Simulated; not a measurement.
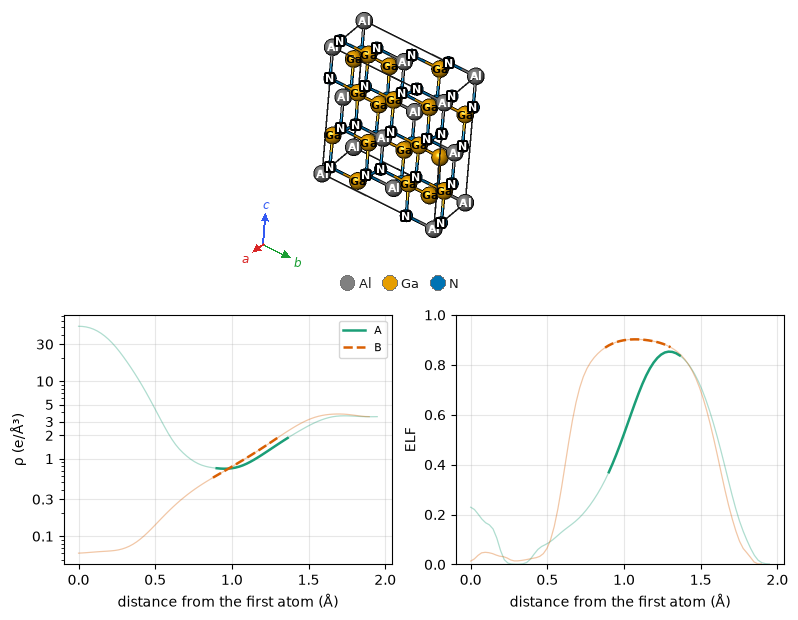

Figure. AlGa3N4. Valence electron density and electron localisation function along straight lines between neighbouring atoms. Thin, pale parts lie inside the atomic spheres. The structure is drawn too.

Space group P-43m; a cell that goes back to a database of computed crystals (as listed there, or changed since), not necessarily the ambient phase.

All numbers below come from DFT PBEsol, scalar-relativistic, plane waves, PAW.

Core electrons are frozen (PAW), and the valence fields are smoothed inside the atomic spheres.

**Which curve belongs to which contact (Al–N and Ga–N)? The first atom named is at distance zero.**

Curve A: Ga–N (1.95 Å): ρ at the midpoint is about 0.74 e/Å³; the ELF peaks at about 0.85 in the valence shell of N, 0.7 Å from its nucleus, and is about 0.50 at the midpoint. Curve B: Al–N (1.90 Å): the density is about 0.69 e/Å³ at the midpoint; the ELF peaks at about 0.90 between the atoms, as expected for a shared but strongly polarised pair.

A run of the PBEsol single point behind this (32 atoms in its input) took 6.8 s of wall time on 4 threads of Arm Neoverse V1, with a peak memory of 0.86 GiB. The host was shared with other jobs. The program was a development build.
